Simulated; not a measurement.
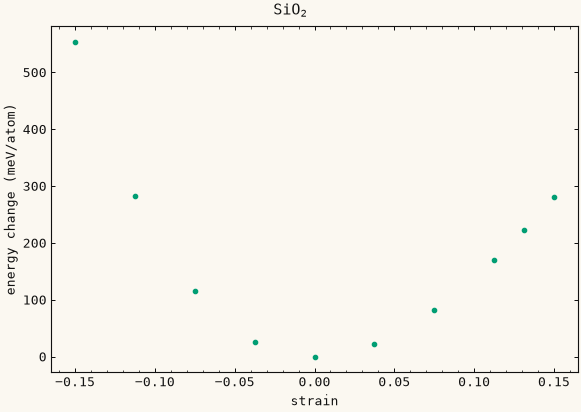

The plot gives the computed energy change against strain for SiO₂, space group Cmcm (No. 63).

The given structure:
```
CELL_PARAMETERS angstrom
3.76540 -8.12846 0.00000
3.76540 8.12846 0.00000
0.00000 0.00000 5.25142
ATOMIC_POSITIONS crystal
Si 0.01028 0.40261 0.25000
Si 0.40261 0.01028 0.75000
Si 0.59739 0.98972 0.25000
Si 0.98972 0.59739 0.75000
Si 0.44302 0.55698 0.25000
Si 0.55698 0.44302 0.75000
O 0.00000 0.50000 0.50000
O 0.50000 0.00000 0.50000
O 0.50000 0.00000 0.00000
O 0.00000 0.50000 0.00000
O 0.20998 0.43627 0.25000
O 0.43627 0.20998 0.75000
O 0.56373 0.79002 0.25000
O 0.79002 0.56373 0.75000
O 0.83073 0.16927 0.25000
O 0.16927 0.83073 0.75000
O 0.50000 0.50000 0.00000
O 0.50000 0.50000 0.50000
```

Computed with an electronic-structure code: homogeneous strain of a crystal along one Voigt pattern with engineering shear, fractional coordinates fixed, by plane-wave density functional theory with PAW datasets, free energies less that of the undisturbed cell, pressure positive in compression; scalar-relativistic. Level: PBEsol, no spin polarisation.

| setting | value |
| --- | --- |
| wave cutoff | 420 eV |
| k mesh | 4×4×4 |
| occupations | Gaussian |
| smearing width | 0.05 eV |
| k shift | (0, 0, 0) (mesh steps) |
| start | relaxed |
| strain pattern | (1, 0, 0, 0, 0, 0) (xx yy zz yz xz xy with engineering shear) |

From this curve and the settings, what does the calculation give for the tensile stress summed over the strain pattern, pressure and gap on the k mesh at the same points?

The tensile stress summed over the strain pattern rises from −79 GPa at strain −0.1500 to 29 GPa at 0.1500, and changes sign near 0.000. The pressure falls from 35.8 GPa at strain −0.1500 to −13.0 GPa at 0.1500, and changes sign near 0.000. The gap on the k mesh stays open and runs from 5.278 eV at strain −0.1500 to 3.627 eV at 0.1500, with its largest value, 5.565 eV, at −0.0375.

```json
{"strain": "-0.1500", "tensile stress summed over the strain pattern (GPa)": "-79", "pressure (GPa)": "35.8", "gap on the k mesh (eV)": "5.278"}
{"strain": "-0.1125", "tensile stress summed over the strain pattern (GPa)": "-51", "pressure (GPa)": "23.4", "gap on the k mesh (eV)": "5.418"}
{"strain": "-0.0750", "tensile stress summed over the strain pattern (GPa)": "-30", "pressure (GPa)": "13.6", "gap on the k mesh (eV)": "5.520"}
{"strain": "-0.0375", "tensile stress summed over the strain pattern (GPa)": "-13", "pressure (GPa)": "6.0", "gap on the k mesh (eV)": "5.565"}
{"strain": "0.0000", "tensile stress summed over the strain pattern (GPa)": "0", "pressure (GPa)": "0.0", "gap on the k mesh (eV)": "5.523"}
{"strain": "0.0375", "tensile stress summed over the strain pattern (GPa)": "10", "pressure (GPa)": "-4.6", "gap on the k mesh (eV)": "5.313"}
{"strain": "0.0750", "tensile stress summed over the strain pattern (GPa)": "18", "pressure (GPa)": "-8.2", "gap on the k mesh (eV)": "4.876"}
{"strain": "0.1125", "tensile stress summed over the strain pattern (GPa)": "24", "pressure (GPa)": "-10.9", "gap on the k mesh (eV)": "4.297"}
{"strain": "0.1312", "tensile stress summed over the strain pattern (GPa)": "27", "pressure (GPa)": "-12.0", "gap on the k mesh (eV)": "3.970"}
{"strain": "0.1500", "tensile stress summed over the strain pattern (GPa)": "29", "pressure (GPa)": "-13.0", "gap on the k mesh (eV)": "3.627"}
```

Run times: 10 of the runs behind this (PBEsol single point; inputs of 18 atoms) took 7 to 12 s of wall time each (median 8.4 s), on 4 threads of Arm Neoverse V2. Launch command: `dft run input.yaml --threads 4 --pin off --max-ram 9216MiB --backend cpu --events-out ev --progress --plain --runs-dir out`. The hosts were shared with other jobs. The program was a development build.
